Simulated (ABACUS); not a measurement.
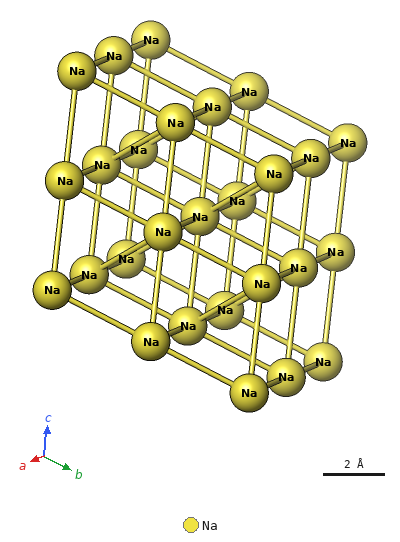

*The structure as given in the input (ball-and-stick view of the cell of the calculation, repeated 2 × 2 × 2, seen slightly off an axis).*

Geometry relaxation, with input and output: Na (part 1 of 2)

System: Na (1 atom in the cell).
Method: Kohn-Sham DFT of a periodic cell, BLYP, SSSP 1.3 efficiency PBE, no spin polarisation (ABACUS 3.10.1).

The structure derives from an entry of the Crystallography Open Database.

### Log
```
ABACUS v3.10.1

               Atomic-orbital Based Ab-initio Computation at UStc

 ------------------------------------------------------------------------------------

 READING GENERAL INFORMATION
                           global_out_dir = OUT.Na/
                           global_in_card = INPUT
                               pseudo_dir = ./
                              orbital_dir =
                                    DSIZE = 4
                                    GSIZE = 1

 READING UNITCELL INFORMATION
                                    ntype = 1
                  lattice constant (Bohr) = 1.88973
              lattice constant (Angstrom) = 1

 READING ATOM TYPE 1
                               atom label = Na
                      L=0, number of zeta = 1
                      L=1, number of zeta = 1
                      L=2, number of zeta = 1
             number of atom for this type = 1

                        TOTAL ATOM NUMBER = 1
DIRECT COORDINATES
    atom                   x                   y                   z     mag                  vx                  vy                  vz
taud_Na1            0.0000000000        0.0000000000        0.0000000000  0.0000        0.0000000000        0.0000000000        0.0000000000

                          Volume (Bohr^3) = 251.275
                             Volume (A^3) = 37.2351

 Lattice vectors: (Cartesian coordinate: in unit of a_0)
             -2.10361            +2.10361            +2.10361
             +2.10361            -2.10361            +2.10361
             +2.10361            +2.10361            -2.10361
 Reciprocal vectors: (Cartesian coordinate: in unit of 2 pi/a_0)
                   +0           +0.237687           +0.237687
            +0.237687                  +0           +0.237687
            +0.237687           +0.237687                  +0
 The esolver type has been set to : ksdft_pw

                PAO radial cut off (Bohr) = 10

 Read in pseudopotential file is na_pbe_v1.5.uspp.F.UPF
                     pseudopotential type = US
          exchange-correlation functional = PBE
                 nonlocal core correction = 0
                        valence electrons = 9
                                     lmax = 2
                           number of zeta = 3
                     number of projectors = 5
                           L of projector = 0
                           L of projector = 0
                           L of projector = 1
                           L of projector = 1
                           L of projector = 2
 XC functional updated to : GGA_X_B88+GGA_C_LYP
          exchange-correlation functional = GGA_X_B88+GGA_C_LYP
     initial pseudo atomic orbital number = 5

 SETUP THE ELECTRONS NUMBER
            electron number of element Na = 9
      total electron number of element Na = 9
            AUTOSET number of electrons:  = 9
                           occupied bands = 5
                                   NBANDS = 9
                                   NLOCAL = 9

%%%%%%%%%%%%%%%%%%%%%%%%%%%%%%%%%%%%%%%%%%%%%%%%%%%%%%%%%%%%%%%%%%%%%%%%%%%%%%%%%%%%%%%%%%%%%%%%%%%%%%%%%%
 Warning: the number of valence electrons in pseudopotential > 1 for Na: [Ne] 3s1
 Pseudopotentials with additional electrons can yield (more) accurate outcomes, but may be less efficient.
 If you're confident that your chosen pseudopotential is appropriate, you can safely ignore this warning.
%%%%%%%%%%%%%%%%%%%%%%%%%%%%%%%%%%%%%%%%%%%%%%%%%%%%%%%%%%%%%%%%%%%%%%%%%%%%%%%%%%%%%%%%%%%%%%%%%%%%%%%%%%

 SETUP THE PLANE WAVE BASIS
 energy cutoff for charge/potential (unit:Ry) = 220
            fft grid for charge/potential = [ 36, 36, 36 ]
                        fft grid division = [ 1, 1, 1 ]
        big fft grid for charge/potential = [ 45, 45, 45 ]
                                     nbxx = 91125
                                     nrxx = 46656

 SETUP PLANE WAVES FOR CHARGE/POTENTIAL
                    number of plane waves = 13835
                         number of sticks = 785

 PARALLEL PW FOR CHARGE/POTENTIAL
     PROC   COLUMNS(POT)             PW
        1            785          13835
 --------------- sum -------------------
        1            785          13835
                            number of |g| = 164
                                  max |g| = 19.8863
                                  min |g| = 0

 energy cutoff for dense charge/potential (unit:Ry) = 440
      fft grid for dense charge/potential = [ 45, 45, 45 ]
                                     nrxx = 91125

 SETUP PLANE WAVES FOR dense CHARGE/POTENTIAL
                    number of plane waves = 39039
                         number of sticks = 1551

 PARALLEL PW FOR dense CHARGE/POTENTIAL
     PROC   COLUMNS(POT)             PW
        1           1551          39039
 --------------- sum -------------------
        1           1551          39039
                            number of |g| = 325
                                  max |g| = 39.7726
                                  min |g| = 0

----------- Double Check Mixing Parameters Begin ------------
mixing_type: broyden
mixing_beta: 0.7
mixing_gg0: 1
mixing_gg0_min: 0.1
mixing_ndim: 8
----------- Double Check Mixing Parameters End ------------

 LATTICE VECTORS: (CARTESIAN COORDINATE: IN UNIT OF A0)
             -2.10361            +2.10361            +2.10361
             +2.10361            -2.10361            +2.10361
             +2.10361            +2.10361            -2.10361
                       right hand lattice = 1
                                   NORM_A = 3.64355
                                   NORM_B = 3.64355
                                   NORM_C = 3.64355
                           ALPHA (DEGREE) = 109.471
                           BETA  (DEGREE) = 109.471
                           GAMMA (DEGREE) = 109.471

 The lattice vectors have been changed (STRU_SIMPLE.cif)

(for optimal symmetric configuration:)
                             BRAVAIS TYPE = 2
                     BRAVAIS LATTICE NAME = 02. Cubic I (body-centered)
                                    ibrav = 2
                                    IBRAV = 2
                                  BRAVAIS = BODY CENTERED CUBIC
                       LATTICE CONSTANT A = 4.20721
Original cell was already a primitive cell.
                        ROTATION MATRICES = 48
              PURE POINT GROUP OPERATIONS = 48
                   SPACE GROUP OPERATIONS = 48
                              POINT GROUP = O_h
               POINT GROUP IN SPACE GROUP = O_h

 SETUP K-POINTS
                                    nspin = 1
                   Input type of k points = Monkhorst-Pack(Gamma)
                                   nkstot = 343
                       right hand lattice = 1
(for reciprocal lattice: )
                             BRAVAIS TYPE = 3
                     BRAVAIS LATTICE NAME = 03. Cubic F (face-centered)
                                    ibrav = 3
                       right hand lattice = 1
(for k-lattice: )
                             BRAVAIS TYPE = 3
                     BRAVAIS LATTICE NAME = 03. Cubic F (face-centered)
                                    ibrav = 3
                       right hand lattice = 1
                        ROTATION MATRICES = 48
                               nkstot_ibz = 20
K-POINTS REDUCTION ACCORDING TO SYMMETRY
     IBZ    DIRECT_X    DIRECT_Y    DIRECT_Z  WEIGHT  ibz2bz
       1  0.00000000  0.00000000  0.00000000  0.0029       0
       2 -0.14285714  0.14285714  0.00000000  0.0350       1
       3 -0.28571429  0.28571429  0.00000000  0.0350       2
       4 -0.42857143  0.42857143  0.00000000  0.0350       3
       5 -0.14285714 -0.14285714  0.28571429  0.0700       8
       6 -0.14285714 -0.28571429  0.42857143  0.1399       9
       7  0.42857143  0.42857143  0.14285714  0.0700      10
       8  0.42857143  0.28571429  0.28571429  0.0700      16
       9 -0.14285714 -0.14285714  0.42857143  0.0233      57
      10  0.42857143  0.28571429  0.14285714  0.0700      58
      11 -0.14285714  0.14285714  0.14285714  0.0175      62
      12  0.28571429  0.28571429  0.28571429  0.0233      65
      13  0.28571429  0.14285714 -0.28571429  0.0700      68
      14 -0.42857143  0.42857143  0.14285714  0.0700      74
      15 -0.42857143  0.28571429  0.28571429  0.0700      75
      16  0.42857143  0.28571429  0.42857143  0.0700      81
      17  0.28571429  0.28571429 -0.28571429  0.0175     117
      18 -0.42857143  0.42857143  0.28571429  0.0700     123
      19  0.42857143  0.42857143  0.42857143  0.0233     130
      20 -0.42857143  0.42857143  0.42857143  0.0175     172

                               nkstot now = 20
[... K-POINTS DIRECT COORDINATES: 20 rows ...]

           k-point number in this process = 5
       minimum distributed K point number = 5
[... stars of the k points ...]

[... K-POINTS CARTESIAN COORDINATES: 5 rows ...]

[... K-POINTS DIRECT COORDINATES: 5 rows ...]

 SETUP PLANE WAVES FOR WAVE FUNCTIONS
     energy cutoff for wavefunc (unit:Ry) = 55
              fft grid for wave functions = [ 36, 36, 36 ]
                    number of plane waves = 2093
                         number of sticks = 219

 PARALLEL PW FOR WAVE FUNCTIONS
     PROC   COLUMNS(POT)             PW
        1            219           2093
 --------------- sum -------------------
        1            219           2093

 SETUP NONLOCAL PSEUDOPOTENTIALS IN PLANE WAVE BASIS
 Na non-local projectors:
 projector 1 L=0
 projector 2 L=0
 projector 3 L=1
 projector 4 L=1
 projector 5 L=2
      TOTAL NUMBER OF NONLOCAL PROJECTORS = 13

 Init Non-Local PseudoPotential table :
 Init Non-Local-Pseudopotential done.

                                     npwx = 1745

 Make real space PAO into reciprocal space.
       max mesh points in Pseudopotential = 709
     dq(describe PAO in reciprocal space) = 0.01
                                    max q = 894

 number of pseudo atomic orbitals for Na is 3
WARNING: norm of atomic wavefunction # 3 of atomic type Na is 0.99685, renormalized

 -------------------------------------------
 SELF-CONSISTENT
 -------------------------------------------
                                 init_chg = atomic

 PW ALGORITHM --------------- ION=   1  ELEC=   1--------------------------------

 Notice: Threshold on eigenvalues was too large.
 hsover_error=0.09 > DRHO=0.000792178
 Origin diag ethr = 0.01
 New diag ethr = 8.80197e-06

 Density error is 0.000767521143781
                          Error Threshold = 8.80197343449e-06
----------------------------------------------------------
     Energy           Rydberg                 eV
----------------------------------------------------------
 E_KohnSham     -95.3199295302       -1296.8941745686
 E_Harris       -95.6087357308       -1300.8235845153
 E_Fermi        0.1517597224         2.0647969517
----------------------------------------------------------

 PW ALGORITHM --------------- ION=   1  ELEC=   2--------------------------------

 Density error is 9.20135975534e-05
                          Error Threshold = 8.52801270868e-06
----------------------------------------------------------
     Energy           Rydberg                 eV
----------------------------------------------------------
 E_KohnSham     -95.3206600464       -1296.9041137517
 E_Harris       -95.3323994688       -1297.0638367874
 E_Fermi        0.1446486056         1.9680452440
----------------------------------------------------------

 PW ALGORITHM --------------- ION=   1  ELEC=   3--------------------------------

 Density error is 1.60087557931e-05
                          Error Threshold = 1.02237330615e-06
----------------------------------------------------------
     Energy           Rydberg                 eV
----------------------------------------------------------
 E_KohnSham     -95.3207303644       -1296.9050704771
 E_Harris       -95.3490956787       -1297.2910003782
 E_Fermi        0.1432220325         1.9486357215
----------------------------------------------------------

 PW ALGORITHM --------------- ION=   1  ELEC=   4--------------------------------

 Density error is 1.86667668029e-07
                          Error Threshold = 1.77875064368e-07
----------------------------------------------------------
     Energy           Rydberg                 eV
----------------------------------------------------------
 E_KohnSham     -95.3207393509       -1296.9051927450
 E_Harris       -95.3197039314       -1296.8911051404
 E_Fermi        0.1424264900         1.9378118096
----------------------------------------------------------

 PW ALGORITHM --------------- ION=   1  ELEC=   5--------------------------------

 Density error is 2.06851210301e-08
                          Error Threshold = 2.07408520032e-09
----------------------------------------------------------
     Energy           Rydberg                 eV
----------------------------------------------------------
 E_KohnSham     -95.3207401894       -1296.9052041529
 E_Harris       -95.3221474367       -1296.9243507357
 E_Fermi        0.1423408246         1.9366462729
----------------------------------------------------------

 PW ALGORITHM --------------- ION=   1  ELEC=   6--------------------------------

 Density error is 1.54081710688e-09
                          Error Threshold = 2.29834678113e-10
----------------------------------------------------------
     Energy           Rydberg                 eV
```
